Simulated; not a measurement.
Single-point calculation of C

System: C (slab, 30 atoms in the cell).
Method: DFT PBEsol, scalar-relativistic, plane waves, PAW, no spin polarisation.

The structure derives from an entry of the Crystallography Open Database. It belongs to a series of runs on one base structure; here: mixing beta: 0.02. Figures and captions count atoms from 1; the log counts them from 0 in places.

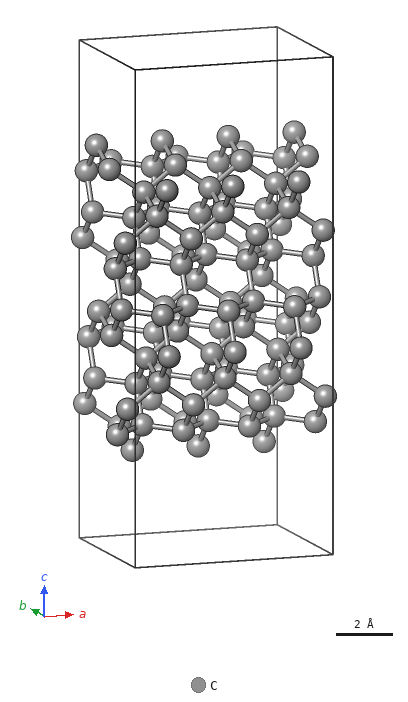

Figure 1. The structure (ball-and-stick view of the 3 × 1 repeat of the cell, with the vacuum cut short, seen slightly off an axis). Near neighbours in the crystal (not all of them lie inside the picture): C has 2 C at 1.53 to 1.56 Å; C has 3 C at 1.53 to 1.56 Å; C has 4 C at 1.53 to 1.56 Å.

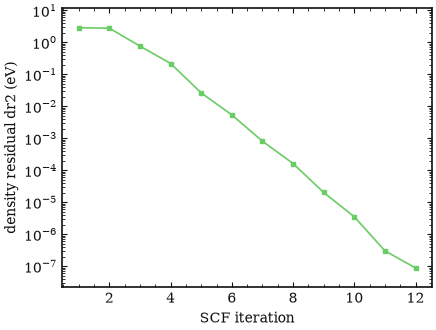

Figure 2. Convergence of the self-consistent field: density residual dr2 against the SCF iteration. The residual falls at every step.

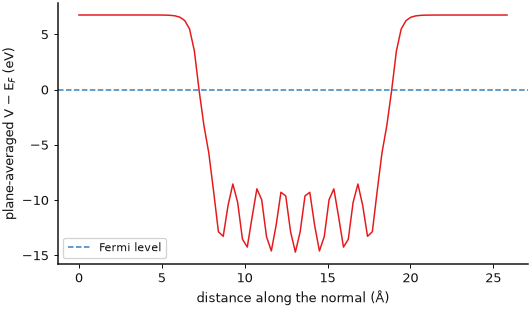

Figure 3. Plane average of the electrostatic potential energy of an electron across the cell, from the Fermi level. The vacuum level lies 6.75 eV above the Fermi level.

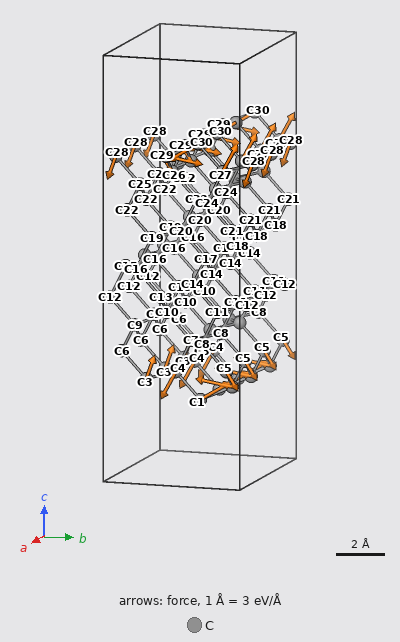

Figure 4. Forces on the atoms as orange arrows (ball-and-stick view of the 3 × 1 repeat of the cell, with the vacuum cut short, seen slightly off an axis; atoms are numbered from 1 in the order of the input); the smallest are left out. The largest act on C2, C29 (4.99 eV/Å); C1, C30 (4.87 eV/Å); C4, C27 (4.24 eV/Å); C3, C28 (3.33 eV/Å), among others. The geometry is not a stationary point of this energy.

The input that produced these results follows, with the program's output.

**The input**
```yaml
crystal:
  lattice:
    - [2.4988149677, 0.0, 0.0]
    - [0.0, 6.0037306975, 0.0]
    - [0.0, 0.0, 26.1214698869]
  atoms:
    - { symbol: C, position: [0.5, 0.6430670078, 0.2871201365] }
    - { symbol: C, position: [0.5, 0.8766262055, 0.3109738351] }
    - { symbol: C, position: [0.0, 0.3162980789, 0.3253969011] }
    - { symbol: C, position: [0.5, 0.463241741, 0.3301122174] }
    - { symbol: C, position: [0.0, 0.9029136144, 0.3445352834] }
    - { symbol: C, position: [0.0, 0.1364728121, 0.368388982] }
    - { symbol: C, position: [0.5, 0.5761446855, 0.382812048] }
    - { symbol: C, position: [0.0, 0.7230883477, 0.3875273643] }
    - { symbol: C, position: [0.5, 0.1627602211, 0.4019504303] }
    - { symbol: C, position: [0.5, 0.3963194188, 0.4258041289] }
    - { symbol: C, position: [0.0, 0.8359912922, 0.440227195] }
    - { symbol: C, position: [0.5, 0.9829349543, 0.4449425112] }
    - { symbol: C, position: [0.0, 0.4226068277, 0.4593655773] }
    - { symbol: C, position: [0.0, 0.6561660254, 0.4832192758] }
    - { symbol: C, position: [0.5, 0.0958378988, 0.4976423419] }
    - { symbol: C, position: [0.0, 0.2427815609, 0.5023576581] }
    - { symbol: C, position: [0.5, 0.6824534343, 0.5167807242] }
    - { symbol: C, position: [0.5, 0.916012632, 0.5406344227] }
    - { symbol: C, position: [0.0, 0.3556845054, 0.5550574888] }
    - { symbol: C, position: [0.5, 0.5026281676, 0.559772805] }
    - { symbol: C, position: [0.0, 0.942300041, 0.5741958711] }
    - { symbol: C, position: [0.0, 0.1758592387, 0.5980495697] }
    - { symbol: C, position: [0.5, 0.6155311121, 0.6124726357] }
    - { symbol: C, position: [0.0, 0.7624747742, 0.617187952] }
    - { symbol: C, position: [0.5, 0.2021466476, 0.631611018] }
    - { symbol: C, position: [0.5, 0.4357058453, 0.6554647166] }
    - { symbol: C, position: [0.0, 0.8753777187, 0.6698877826] }
    - { symbol: C, position: [0.5, 0.0223213809, 0.6746030989] }
    - { symbol: C, position: [0.0, 0.4619932543, 0.6890261649] }
    - { symbol: C, position: [0.0, 0.6955524519, 0.7128798635] }
basis:
  ecutwfc: 420
kpoints:
  mp_grid: { grid: [11, 5, 1] }
hamiltonian:
  xc: pbesol
scf:
  occupations: { method: gaussian, width: 0.05 }
  mixing: { beta: 0.02 }
  max_iter: 89
output:
  forces: true
  stress: true
  eigenvalues: true
efield:
  axis: 3
  dipole_correction: true
  ramp_width: 0.04
```

Command:
```bash
dft run input.yaml --threads 4 --pin off --max-ram 10240MiB --backend cpu --events-out ev --progress --plain --runs-dir out
```

**Log**
```
Engine: dft, x86_64-unknown-linux-gnu
Pseudopotentials: kind: paw
Pseudopotential: C, paw, valence charge 4, recommended cutoff 420 eV (normal), C.paw
Functional definition: PBEsol
  exchange = pbesol_x
  correlation = pbesol_c
Crystal: 30 atoms, lattice volume = 391.880 Å³
Basis set: ecut = 420 eV, 7631 PW (Γ), exchange–correlation on 36×90×360 points (8 copies of the dense FFT grid, shifted against one another)
Bands: 90, of which v1, the nominal top of the filled ones, is band 60 counted from 1 (59 counted from 0)
Symmetry: 2 space group operations
k-points: 18 of 55 (time reversal used)
Non-local potential: C, projectors of the file, l = 0: 2, l = 1: 2, l = 2: 1
PAW form: soft (Blöchl's): semilocal exchange-correlation on the pseudo side does not see the compensation charge
PAW frozen core: C, regenerated for the run's functional, and the local potential with it (the file was generated under x = pbe(κ = 0.804, μ = 0.2195149727645171), c = pbe(β = 0.06672455060314922))
PAW one-centre angular grid: C, 110 points (default); XC on 64 Gauss nodes
Initial density: superposition of atomic densities (neutral atoms: chi_scale 0, normalization atom), corrected by the library's trained network
Initial wavefunctions: pseudopotential atomic-orbital guess
Functional: x = pbesol(κ = 0.804, μ = 0.12345679012345678), c = pbesol(β = 0.046)
SCF iter   1: F=—  HF=-7384.122779 eV  |F-HF|=—  |Δ(HF+E_count)|=         —  Δρ=1.42e-2  dr2=2.86e0  ethr=1.77e-3  p=0.000 e·Å  D=2.82e-11 V/Å  ΔV_dip=-0.00 eV  dr2_dipole=7.22e-12  V_vac-E_F(+/−)=6.60/6.60 eV  ⟨swp⟩=10.2  Hψ=10451  notcnv=0  defer=305
efield: sawtooth ramp at fractional position 0.9800 (placed from the atoms, in the widest stretch of the axis that holds none; the zero of the levels goes with the place), width 0.0400; the density the first Hamiltonian is built on has a dipole p = 0.000 e·Å; the dipole correction subtracts the counter field D = 2.82e-11 V/Å, which shifts the + side's vacuum level by -0.00 eV against the − side's; the planar-averaged density in the ramp window peaks in size at 4.2e-5 e/Å³
preconditioner: auto → LDOS  [insulator: Δε(μ)=0.057 eV  Ē_g=15.528 eV  σ=0.050 eV  W_gap=0.52  n_scr=66 (ndim 8)  ℏωp=20.5 eV  f_vac=0.492  D(μ)=6.80/eV (n_scr^D=36)  ε∞_Penn≈2.8  β=0.02 kept]
SCF iter   2: F=—  HF=-7384.108797 eV  |F-HF|=—  |Δ(HF+E_count)|=   1.40e-2  Δρ=1.39e-2  dr2=2.75e0  ethr=1.77e-3  p=-0.000 e·Å  D=-7.62e-7 V/Å  ΔV_dip=0.00 eV  dr2_dipole=3.47e-9  V_vac-E_F(+/−)=6.60/6.60 eV  ⟨swp⟩=1.0  Hψ=1872  notcnv=0  defer=308
SCF iter   3: F=—  HF=-7383.872173 eV  |F-HF|=—  |Δ(HF+E_count)|=   2.37e-1  Δρ=6.06e-3  dr2=7.59e-1  ethr=1.77e-3  p=0.000 e·Å  D=2.07e-4 V/Å  ΔV_dip=-0.01 eV  dr2_dipole=2.70e-5  V_vac-E_F(+/−)=6.68/6.69 eV  ⟨swp⟩=1.9  Hψ=1250  notcnv=0  defer=308
SCF iter   4: F=—  HF=-7383.830669 eV  |F-HF|=—  |Δ(HF+E_count)|=   4.15e-2  Δρ=4.50e-3  dr2=2.17e-1  ethr=6.33e-4  p=0.000 e·Å  D=2.08e-4 V/Å  ΔV_dip=-0.01 eV  dr2_dipole=3.19e-5  V_vac-E_F(+/−)=6.72/6.72 eV  ⟨swp⟩=1.4  Hψ=1887  notcnv=0  defer=437
SCF iter   5: F=—  HF=-7383.805848 eV  |F-HF|=—  |Δ(HF+E_count)|=   2.48e-2  Δρ=1.75e-3  dr2=2.62e-2  ethr=1.81e-4  p=-0.000 e·Å  D=-1.02e-5 V/Å  ΔV_dip=0.00 eV  dr2_dipole=2.34e-5  V_vac-E_F(+/−)=6.72/6.71 eV  ⟨swp⟩=2.4  Hψ=2103  notcnv=0  defer=437
SCF iter   6: F=—  HF=-7383.803321 eV  |F-HF|=—  |Δ(HF+E_count)|=   2.53e-3  Δρ=7.34e-4  dr2=5.37e-3  ethr=2.18e-5  p=0.000 e·Å  D=2.83e-5 V/Å  ΔV_dip=-0.00 eV  dr2_dipole=7.76e-8  V_vac-E_F(+/−)=6.72/6.72 eV  ⟨swp⟩=2.2  Hψ=2085  notcnv=0  defer=437
SCF iter   7: F=—  HF=-7383.802981 eV  |F-HF|=—  |Δ(HF+E_count)|=   3.40e-4  Δρ=3.04e-4  dr2=8.09e-4  ethr=4.47e-6  p=0.000 e·Å  D=1.22e-5 V/Å  ΔV_dip=-0.00 eV  dr2_dipole=2.06e-7  V_vac-E_F(+/−)=6.73/6.73 eV  ⟨swp⟩=2.4  Hψ=2198  notcnv=0  defer=437
SCF iter   8: F=—  HF=-7383.802948 eV  |F-HF|=—  |Δ(HF+E_count)|=   3.34e-5  Δρ=1.37e-4  dr2=1.62e-4  ethr=6.74e-7  p=0.000 e·Å  D=7.61e-6 V/Å  ΔV_dip=-0.00 eV  dr2_dipole=3.51e-7  V_vac-E_F(+/−)=6.74/6.74 eV  ⟨swp⟩=2.0  Hψ=2054  notcnv=0  defer=437
SCF iter   9: F=—  HF=-7383.802943 eV  |F-HF|=—  |Δ(HF+E_count)|=   4.82e-6  Δρ=5.14e-5  dr2=2.02e-5  ethr=1.35e-7  p=0.000 e·Å  D=3.75e-6 V/Å  ΔV_dip=-0.00 eV  dr2_dipole=1.06e-7  V_vac-E_F(+/−)=6.75/6.75 eV  ⟨swp⟩=2.3  Hψ=2405  notcnv=0  defer=437
SCF iter  10: F=—  HF=-7383.802836 eV  |F-HF|=—  |Δ(HF+E_count)|=   1.07e-4  Δρ=2.11e-5  dr2=3.50e-6  ethr=1.69e-8  p=0.000 e·Å  D=3.84e-7 V/Å  ΔV_dip=-0.00 eV  dr2_dipole=2.76e-7  V_vac-E_F(+/−)=6.75/6.75 eV  ⟨swp⟩=2.4  Hψ=2543  notcnv=0  defer=437
SCF iter  11: F=—  HF=-7383.802837 eV  |F-HF|=—  |Δ(HF+E_count)|=   5.44e-7  Δρ=6.43e-6  dr2=3.03e-7  ethr=2.91e-9  p=-0.000 e·Å  D=-3.02e-7 V/Å  ΔV_dip=0.00 eV  dr2_dipole=6.06e-8  V_vac-E_F(+/−)=6.75/6.75 eV  ⟨swp⟩=2.2  Hψ=2108  notcnv=0  defer=437
SCF iter  12: F=-7383.802837 eV  HF=-7383.802837 eV  |F-HF|=4.25e-8  |Δ(HF+E_count)|=   2.09e-7  Δρ=3.12e-6  dr2=8.82e-8  ethr=8.33e-11  p=-0.000 e·Å  D=-1.03e-6 V/Å  ΔV_dip=0.00 eV  dr2_dipole=2.47e-8  V_vac-E_F(+/−)=6.75/6.75 eV  ⟨swp⟩=26.9  Hψ=14215  notcnv=0
SCF 1 converged in 12 iterations: F = -7383.802837 eV  dr2 = 8.82e-8
  greatest PAW one-centre occupation: 0.657 electrons in one spin orbital (limit 2), on the C atom at site 2 (counted from 0), in its partial waves of l = 0
SCF converged after 12 iterations
Free energy (F): -7383.802837 eV
Harris-Foulkes:  -7383.802837 eV  (|F-HF|=4.25e-8)
Internal energy: -7383.787800 eV  (E = F + TS)
E sigma→0 (E₀):  -7383.795318 eV
Entropy (-TS):   -0.015037 eV (-0.501 meV/atom)
Fermi energy:    2.051755 eV
Dipole field:    D = 0.000150 V/Å  (p = 0.000325 e·Å, saw-weighted, corrected)
Work function:   Φ+ = 6.7516 eV   Φ− = 6.7556 eV
Levels:          The Fermi level and band energies are counted from a zero that moves with the ramp; work functions are not
--- Per-component energies (eV) ---
  E_band       = -814.345568
  E_kinetic    = 2716.148699
  E_local      = -123230.051819  (includes V_loc(G=0)·N_el)
  E_nonlocal   = 802.884786
  E_hartree    = 60440.266479
  E_xc         = -1435.304416
  E_vxc        = -1785.849498  (∫ρ·V_xc dr)
  E_paw        = -2855.778469  (= ΣΔE_a)
  E_vpaw       = -198.014188  (= ΣTr[D̂ρ^β])
  E_aug_tail   = 0.000249  (compensation charges beyond the density's cutoff)
  E_efield     = 0.000000  (sawtooth field / dipole correction)
  E_vefield    = 0.000000  (∫n·V_field dr)
  E_ewald      = 56177.413676
  E_core_change = 0.633015  (= ΣΔE_core)
  E_smearing   = -0.015037  (= −TS)
  E_closure    = 0.000000  (closes the sum)
  Σ components = -7383.802837   (vs F -7383.802837, Δ=0.00e0)
--- Forces (eV/Å), atoms counted from 1 ---
  atom   1  C      0.00000000     4.15307457     2.54252993
  atom   2  C     -0.00000000    -4.93341392     0.76840163
  atom   3  C      0.00000000     1.13445151     3.13174789
  atom   4  C     -0.00000000    -2.04003120    -3.71562865
  atom   5  C      0.00000000     1.62815672    -2.48563208
  atom   6  C      0.00000000     0.42454599    -0.73444920
  atom   7  C      0.00000000     0.30508285     0.79020269
  atom   8  C     -0.00000000    -0.76468994    -0.11416056
  atom   9  C      0.00000000     0.05267392    -0.11743949
  atom  10  C     -0.00000000    -0.02593577     0.01061532
  atom  11  C      0.00000000     0.16558189     0.04162502
  atom  12  C      0.00000000    -0.05951959    -0.10915957
  atom  13  C      0.00000000    -0.01279081    -0.07069517
  atom  14  C     -0.00000000    -0.04399407     0.07583700
  atom  15  C      0.00000000     0.03840419     0.08273394
  atom  16  C      0.00000000    -0.03837271    -0.08273119
  atom  17  C      0.00000000     0.04391366    -0.07592095
  atom  18  C     -0.00000000     0.01287100     0.07074190
  atom  19  C      0.00000000     0.05951432     0.10915749
  atom  20  C     -0.00000000    -0.16561016    -0.04159786
  atom  21  C      0.00000000     0.02597717    -0.01059002
  atom  22  C     -0.00000000    -0.05273389     0.11742648
  atom  23  C      0.00000000     0.76464976     0.11418563
  atom  24  C     -0.00000000    -0.30502936    -0.79015142
  atom  25  C     -0.00000000    -0.42437696     0.73441270
  atom  26  C     -0.00000000    -1.62812659     2.48557256
  atom  27  C      0.00000000     2.03979880     3.71565331
  atom  28  C     -0.00000000    -1.13446303    -3.13192363
  atom  29  C      0.00000000     4.93336584    -0.76838778
  atom  30  C     -0.00000000    -4.15305697    -2.54252982
  max |Σ_I F_I| component: 1.54e-4 eV/Å
--- Stress (GPa, compression-positive) ---
       -2.961263      -0.000000      -0.000000
       -0.000000      -4.724644      -1.505631
       -0.000000      -1.505630      -3.911792
  P = ⅓ Tr σ = -3.8659 GPa (-38.659 kbar)
--- Band table (eV; the first three rows and the last of 18) ---
  k-point 0: bands = ["-19.8018", "-18.9943", "-17.8505", "-16.6153", "-16.5936", "-16.4063", "-15.8628", "-15.7896", "-15.0322", "-14.6645", "-14.5907", "-14.0760", "-12.8983", "-12.0765", "-11.4509", "-11.0008", "-9.9673", "-9.2528", "-9.1128", "-7.8758", "-7.7546", "-7.2033", "-6.9603", "-6.8808", "-6.3965", "-5.9421", "-5.8209", "-5.4875", "-4.7989", "-4.6462", "-4.4357", "-4.0245", "-3.7191", "-3.3872", "-3.2101", "-2.8899", "-2.7549", "-2.6753", "-2.5114", "-1.8448", "-1.8335", "-1.7305", "-1.6110", "-1.5775", "-1.5104", "-1.4404", "-1.4183", "-1.2740", "-0.8752", "-0.6314", "-0.6117", "-0.3359", "0.1523", "0.2563", "0.8368", "1.0243", "1.1671", "1.6134", "1.8801", "2.1951", "3.3142", "3.5379", "6.2470", "6.3222", "6.4435", "6.9262", "7.1376", "7.5071", "7.6181", "7.6563", "7.9187", "8.0808", "8.2636", "8.3915", "8.4746", "8.6455", "9.0961", "9.1093", "9.2003", "9.3065", "9.3392", "9.5430", "9.9819", "10.1628", "10.3432", "10.3820", "10.5040", "10.5147", "10.6784", "10.9448"]
  k-point 1: bands = ["-19.6719", "-18.8670", "-17.7923", "-17.6703", "-16.9613", "-16.2510", "-15.8601", "-15.2561", "-14.6925", "-14.5361", "-14.3935", "-13.8650", "-12.7716", "-12.0011", "-11.2551", "-10.7947", "-10.1173", "-9.7993", "-8.9991", "-8.6089", "-8.1694", "-7.6725", "-7.4725", "-7.0511", "-6.3778", "-6.0814", "-5.3530", "-4.6659", "-4.6213", "-4.5393", "-4.3216", "-3.9151", "-3.6148", "-3.3429", "-3.2180", "-2.9108", "-2.7343", "-2.6318", "-2.5221", "-2.1647", "-2.0322", "-1.7931", "-1.5511", "-1.5278", "-1.5173", "-1.2096", "-1.0617", "-0.9468", "-0.7440", "-0.4264", "-0.4153", "-0.3166", "0.0161", "0.1969", "0.7659", "1.0122", "1.1585", "1.4305", "1.9735", "2.0844", "3.1907", "3.3142", "6.3169", "6.3517", "6.5135", "6.9680", "7.0564", "7.4392", "7.6489", "7.7808", "8.0168", "8.1862", "8.3709", "8.5044", "8.6762", "8.8013", "8.8192", "9.1746", "9.2372", "9.2397", "9.5043", "9.5992", "10.0491", "10.1075", "10.2521", "10.3066", "10.3646", "10.3682", "10.4782", "10.6744"]
  k-point 2: bands = ["-19.2845", "-18.6354", "-18.4934", "-17.8231", "-17.3674", "-16.6726", "-15.9419", "-15.2361", "-14.3016", "-13.8351", "-13.6060", "-13.2334", "-12.6795", "-12.1922", "-11.1047", "-10.7188", "-10.2144", "-9.9877", "-9.6225", "-9.5164", "-8.6929", "-8.2281", "-7.6250", "-7.2228", "-6.4589", "-6.0671", "-5.2978", "-5.1600", "-4.2083", "-4.1559", "-3.9844", "-3.4499", "-3.4334", "-3.3132", "-3.2149", "-2.7875", "-2.7691", "-2.4204", "-2.2673", "-2.1870", "-1.9817", "-1.9354", "-1.7352", "-1.3795", "-1.2445", "-1.1451", "-0.8687", "-0.5147", "-0.4437", "-0.3216", "-0.2891", "-0.1023", "0.0923", "0.1704", "0.5394", "0.9156", "0.9225", "0.9619", "2.1391", "2.2061", "2.8564", "2.9499", "6.4048", "6.4070", "6.6687", "6.8119", "7.2082", "7.3402", "7.8786", "8.0879", "8.3545", "8.3918", "8.5837", "8.6748", "8.7878", "8.8588", "9.0112", "9.0871", "9.2760", "9.3429", "9.3586", "9.4232", "9.4591", "9.6793", "9.6965", "9.8933", "9.9171", "9.9848", "10.1742", "10.3115"]
  k-point 17: bands = ["-15.5690", "-15.0042", "-14.8686", "-14.4496", "-14.0367", "-13.9441", "-13.3620", "-13.0684", "-12.5899", "-12.3515", "-12.1744", "-12.0772", "-11.6401", "-11.2892", "-11.0000", "-10.4744", "-10.1817", "-9.9913", "-9.7445", "-9.7213", "-9.3478", "-9.0246", "-8.5565", "-8.4908", "-8.2782", "-8.0674", "-7.6560", "-7.2999", "-7.0664", "-6.8429", "-6.7493", "-6.4803", "-6.2691", "-5.9640", "-5.7960", "-5.5484", "-5.3311", "-5.1061", "-4.9565", "-4.6873", "-4.6772", "-4.4245", "-4.0616", "-3.8825", "-3.6686", "-3.4838", "-3.4134", "-3.1858", "-2.9628", "-2.7701", "-2.6524", "-2.4619", "-2.3217", "-2.0562", "-1.8926", "-1.6447", "1.2070", "1.2154", "1.4419", "1.4599", "2.0167", "2.0287", "3.0462", "3.0487", "6.9677", "7.1264", "7.9466", "8.2795", "8.6451", "8.8557", "9.0963", "9.1619", "9.2697", "9.4731", "9.5908", "9.8641", "9.9567", "10.1898", "10.2844", "10.4443", "10.5947", "10.7678", "10.9572", "11.1549", "11.3001", "11.4211", "11.5267", "11.6864", "11.7501", "12.0795"]
```

**Summary**

- outcome: converged
- electrons treated: 120
- free energy: −7383.8028 eV
- work function, top face: 6.75 eV
- work function, bottom face: 6.76 eV
- Fermi energy: 2.052 eV
- gap on the k-point mesh: none (metallic)
- work function (upper face): 6.75 eV
- largest force (length of the vector): 4.993 eV/Å
- hardware: 4 threads of AMD EPYC (Zen 3), 32 GiB of memory available, shared host
- wall time: 25 s (CPU time 97 s)
- peak memory: 1.2 GiB
